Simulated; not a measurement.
# Single-point calculation, with input and output: Hf₃₀Te₂₃N (part 3 of 3)

Hf₃₀Te₂₃N (defect cell, 54 atoms in the cell); DFT PBE, scalar-relativistic, plane waves, PAW, spin-polarised; cutoff 420 eV, 1×1×1 k-mesh, Gaussian smearing of 0.05 eV, collinear spins. The structure derives from a Materials Project entry.

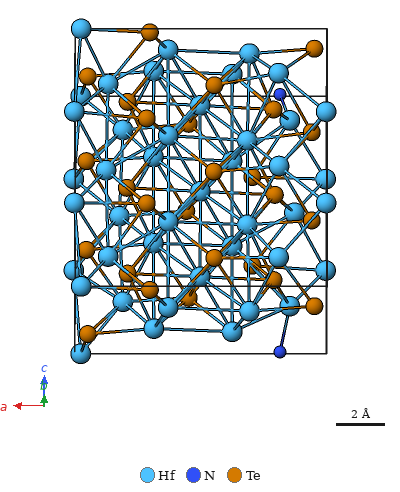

**Figure 1.** The input geometry (ball-and-stick view of the cell of the calculation, seen at an oblique angle). An atom can appear more than once, as a periodic image.

## Log, continued
```
  k-point 0 ↑: bands = ["-46.1216", "-46.1109", "-46.0066", "-45.9985", "-45.9981", "-45.9896", "-45.9572", "-45.9560", "-45.9509", "-45.9493", ... 483 levels left out ..., "11.4745", "11.5342", "11.5722", "11.5776", "11.7172", "11.9077", "11.9534", "12.0107", "12.0286", "12.0444", "12.1092", "12.2012", "12.2988", "12.3640", "12.4262", "12.4719", "12.4982", "12.5278", "12.5360", "12.7374", "12.7746", "12.8207", "12.8256", "12.8866", "12.9077", "12.9143", "12.9786", "13.0012", "13.0204",
      "13.0249", "13.0328", "13.0334", "13.0781", "13.0824", "13.0885", "13.0937", "13.3076", "13.3237", "13.4286", "13.4650", "13.5175", "13.7159", "13.7519", "13.7651", "13.8358", "13.8475", "13.9209", "14.0386", "14.4776", "14.6310", "14.6462", "14.6834", "14.7102", "14.8466", "14.8720", "14.9311", "14.9838", "15.0962", "15.1175", "15.1543", "15.1751", "15.1998", "15.2280", "15.2674", "15.2832", "15.3590", "15.3915", "15.4076", "15.4102",
      "15.4587", "15.4767", "15.5610", "15.5697", "15.5920", "15.6720", "15.7313", "15.7994", "15.8405", "15.9497", "16.0175", "16.1096", "16.1979", "16.3284", "16.3565", "16.4590", "16.5754", "16.6451", "16.6849", "16.7182", "16.7469", "16.7821", "16.8329", "16.8710", "16.9880", "17.0181", "17.0588", "17.1207", "17.3363", "17.4199", "17.4815", "17.5449", "17.6048", "17.6192", "17.6225", "17.7080", "17.7154", "17.7769", "17.7844", "17.8734",
      "17.9147", "18.0239", "18.0328", "18.0696", "18.0908", "18.0945", "18.1271", "18.2589", "18.2859", "18.3192", "18.3874", "18.4388", "18.4606", "18.4930", "18.4944", "18.5681", "18.6050", "18.6333", "18.6775", "18.7127", "18.7410", "18.7766", "18.8105", "18.8554", "18.9008", "18.9604", "18.9843", "19.0430", "19.0501", "19.0595", "19.0726", "19.0937", "19.1237", "19.1411", "19.1911", "19.3015", "19.3637", "19.3846", "19.4105", "19.4325",
      "19.4762", "19.4775", "19.4896", "19.5221", "19.5315", "19.5848", "19.6198", "19.6268", "19.6445", "19.7114", "19.7290", "19.7729", "19.7802", "19.8252", "19.8435", "19.8612", "19.8981", "19.9479", "20.0021", "20.0106", "20.0984", "20.1230", "20.1421", "20.1897", "20.2420", "20.2463", "20.3067", "20.3280", "20.3330", "20.3563", "20.3825", "20.4092", "20.4163", "20.4308", "20.5037", "20.5045", "20.5751", "20.6474", "20.6817", "20.7550",
      "20.7776", "20.8057", "20.8588", "20.8725", "20.9281", "20.9711", "20.9833", "21.0914", "21.1023", "21.1666", "21.1761"]
  k-point 0 ↓: bands = ["-46.1128", "-46.1022", "-46.0016", "-45.9931", "-45.9906", "-45.9716", "-45.9524", "-45.9511", "-45.9468", "-45.9455", ... 483 levels left out ..., "11.4806", "11.5515", "11.5824", "11.5837", "11.7261", "11.9129", "11.9602", "12.0150", "12.0370", "12.0580", "12.1161", "12.2132", "12.3108", "12.3704", "12.4329", "12.4773", "12.5046", "12.5342", "12.5431", "12.7412", "12.7814", "12.8292", "12.8312", "12.8960", "12.9123", "12.9229", "12.9863", "13.0059", "13.0299",
      "13.0306", "13.0384", "13.0425", "13.0883", "13.0884", "13.0980", "13.1036", "13.3149", "13.3266", "13.4347", "13.4739", "13.5298", "13.7268", "13.7596", "13.7719", "13.8389", "13.8545", "13.9259", "14.0437", "14.4813", "14.6552", "14.6658", "14.6998", "14.7159", "14.8713", "14.8870", "14.9446", "14.9941", "15.1163", "15.1241", "15.1665", "15.1927", "15.2211", "15.2422", "15.2829", "15.2954", "15.3785", "15.4104", "15.4247", "15.4296",
      "15.4732", "15.4959", "15.5838", "15.5850", "15.6143", "15.6859", "15.7471", "15.8152", "15.8609", "15.9592", "16.0473", "16.1214", "16.2101", "16.3662", "16.4342", "16.4837", "16.5854", "16.6661", "16.7089", "16.7398", "16.7571", "16.7941", "16.8603", "16.8906", "17.0062", "17.0244", "17.1017", "17.1487", "17.3622", "17.4360", "17.5019", "17.5547", "17.6206", "17.6311", "17.6379", "17.7166", "17.7415", "17.7940", "17.8042", "17.8825",
      "17.9299", "18.0417", "18.0433", "18.0786", "18.0977", "18.1101", "18.1394", "18.2775", "18.2961", "18.3276", "18.4034", "18.4578", "18.4732", "18.5026", "18.5086", "18.5832", "18.6224", "18.6427", "18.6948", "18.7210", "18.7554", "18.8009", "18.8215", "18.8747", "18.9255", "18.9777", "18.9949", "19.0495", "19.0657", "19.0727", "19.0860", "19.1039", "19.1438", "19.1583", "19.1990", "19.3129", "19.3704", "19.4015", "19.4215", "19.4416",
      "19.4882", "19.4959", "19.5018", "19.5427", "19.5439", "19.5992", "19.6304", "19.6383", "19.6586", "19.7269", "19.7380", "19.7827", "19.7918", "19.8400", "19.8527", "19.8735", "19.9111", "19.9600", "20.0181", "20.0205", "20.1094", "20.1363", "20.1552", "20.2088", "20.2560", "20.2622", "20.3156", "20.3353", "20.3553", "20.3705", "20.3918", "20.4250", "20.4260", "20.4457", "20.5116", "20.5181", "20.5862", "20.6581", "20.6973", "20.7783",
      "20.7926", "20.8142", "20.8756", "20.8823", "20.9403", "20.9934", "20.9952", "21.1004", "21.1200", "21.1790", "21.1863"]
--- Löwdin populations: 54 sites ---
  site symbol       q [e]    m [muB]
     0     Hf     25.9318     0.1398
     1     Hf     25.9553     0.0159
     2     Hf     25.9942     0.0401
     3     Hf     25.9551     0.0158
     4     Hf     25.9558     0.0324
     5     Hf     25.9941     0.0402
     6     Hf     25.9680     0.0087
     7     Hf     26.0028     0.0043
     8     Hf     25.9612     0.0088
     9     Hf     25.9614     0.0087
    10     Hf     25.9611     0.0089
    11     Hf     26.0026     0.0042
    12     Hf     25.9752     0.0449
    13     Hf     25.7558     0.0175
    14     Hf     25.9393     0.0185
    15     Hf     25.9821     0.0753
    16     Hf     25.9394     0.0185
    17     Hf     25.7554     0.0175
    18     Hf     25.7694     0.0490
    19     Hf     25.9965     0.0150
    20     Hf     25.9703     0.0493
    21     Hf     25.9539     0.0103
    22     Hf     25.7696     0.0491
    23     Hf     25.9538     0.0103
    24     Hf     25.8875     0.0168
    25     Hf     25.9830     0.0157
    26     Hf     26.0197     0.0001
    27     Hf     25.9830     0.0157
    28     Hf     26.0112     0.0370
    29     Hf     26.0197    -0.0000
    30      N      5.6177     0.0079
    31     Te     15.9170    -0.0000
    32     Te     15.8563    -0.0007
    33     Te     15.9171    -0.0000
    34     Te     15.8987     0.0045
    35     Te     15.8563    -0.0007
    36     Te     15.8543     0.0082
    37     Te     15.8738     0.0003
    38     Te     15.8883     0.0003
    39     Te     15.8776     0.0002
    40     Te     15.8885     0.0003
    41     Te     15.8737     0.0003
    42     Te     15.8667     0.0029
    43     Te     15.8984    -0.0003
    44     Te     15.9200    -0.0004
    45     Te     15.8608     0.0077
    46     Te     15.9198    -0.0004
    47     Te     15.8983    -0.0003
    48     Te     15.8996     0.0019
    49     Te     15.8469     0.0022
    50     Te     15.9072     0.0153
    51     Te     15.8780     0.0007
    52     Te     15.8996     0.0019
    53     Te     15.8780     0.0007
  spilling = 0.003208 (of n_electrons = 1153.000000)
--- Bader charges: 54 sites ---
  site symbol  charge [e]  shift [e]    m [muB]
     0     Hf      0.8387     0.0003     0.1279
     1     Hf      0.9768     0.0002     0.0134
     2     Hf      0.9884     0.0003     0.0336
     3     Hf      0.9768     0.0002     0.0133
     4     Hf      1.0440     0.0002     0.0246
     5     Hf      0.9883     0.0003     0.0336
     6     Hf      1.0088     0.0003     0.0068
     7     Hf      0.9620     0.0002     0.0040
     8     Hf      0.9893     0.0002     0.0060
     9     Hf      0.9995     0.0002     0.0097
    10     Hf      0.9892     0.0002     0.0061
    11     Hf      0.9618     0.0002     0.0039
    12     Hf      0.9667     0.0002     0.0399
    13     Hf      1.1816     0.0006     0.0165
    14     Hf      0.9770     0.0002     0.0170
    15     Hf      1.0077     0.0003     0.0579
    16     Hf      0.9769     0.0002     0.0170
    17     Hf      1.1827     0.0006     0.0166
    18     Hf      1.0791     0.0003     0.0415
    19     Hf      0.9642     0.0003     0.0121
    20     Hf      0.9485     0.0002     0.0393
    21     Hf      0.9761     0.0002     0.0095
    22     Hf      1.0786     0.0003     0.0416
    23     Hf      0.9762     0.0002     0.0095
    24     Hf      0.6715     0.0005     0.0129
    25     Hf      0.5937     0.0000     0.0131
    26     Hf      0.5033     0.0000     0.0015
    27     Hf      0.5937     0.0000     0.0131
    28     Hf      0.4808     0.0000     0.0284
    29     Hf      0.5034     0.0000     0.0015
    30      N     -1.7797     0.0026     0.0191
    31     Te     -1.1259     0.0001     0.0097
    32     Te     -1.1157     0.0003     0.0033
    33     Te     -1.1260     0.0001     0.0097
    34     Te     -1.1158     0.0002     0.0110
    35     Te     -1.1159     0.0003     0.0033
    36     Te     -1.0833     0.0003     0.0172
    37     Te     -1.1109     0.0002     0.0161
    38     Te     -1.1558     0.0002     0.0106
    39     Te     -1.0995     0.0002     0.0090
    40     Te     -1.1559     0.0002     0.0106
    41     Te     -1.1109     0.0002     0.0161
    42     Te     -1.0909     0.0002     0.0026
    43     Te     -1.1339     0.0002     0.0030
    44     Te     -1.0940     0.0002     0.0050
    45     Te     -1.1237     0.0003     0.0150
    46     Te     -1.0941     0.0002     0.0050
    47     Te     -1.1341     0.0002     0.0030
    48     Te     -1.0938     0.0002     0.0064
    49     Te     -1.0895     0.0002     0.0066
    50     Te     -1.0868     0.0002     0.0179
    51     Te     -1.1278     0.0002     0.0075
    52     Te     -1.0938     0.0002     0.0064
    53     Te     -1.1277     0.0002     0.0075
  estimated error of the sums over rays = 9.8e-4 e
```

## Summary

```json
{"quantity": "outcome", "value": "converged"}
{"quantity": "electrons treated", "value": "1153"}
{"quantity": "free energy", "value": "−632599.0314 eV"}
{"quantity": "Fermi energy", "value": "16.403 eV"}
{"quantity": "gap on the k-point mesh", "value": "0.07 eV"}
{"quantity": "net moment of the cell", "value": "0.89 μB"}
{"quantity": "integrated absolute moment", "value": "1.08 μB"}
{"quantity": "largest force (length of the vector)", "value": "0.050 eV/Å"}
{"quantity": "hardware", "value": "8 threads of AMD EPYC (Zen 5), 32 GiB of memory available, shared host"}
{"quantity": "wall time", "value": "2.9 min (CPU time 22 min)"}
{"quantity": "peak memory", "value": "5.7 GiB"}
```

The program warns: no lower state was ruled out. The mesh needn't hold the band edges, so the true gap of this method can differ. Spin–orbit coupling is left out, which matters for Hf. The k-point mesh may be coarse for a cell of this size, so the results may not be converged.
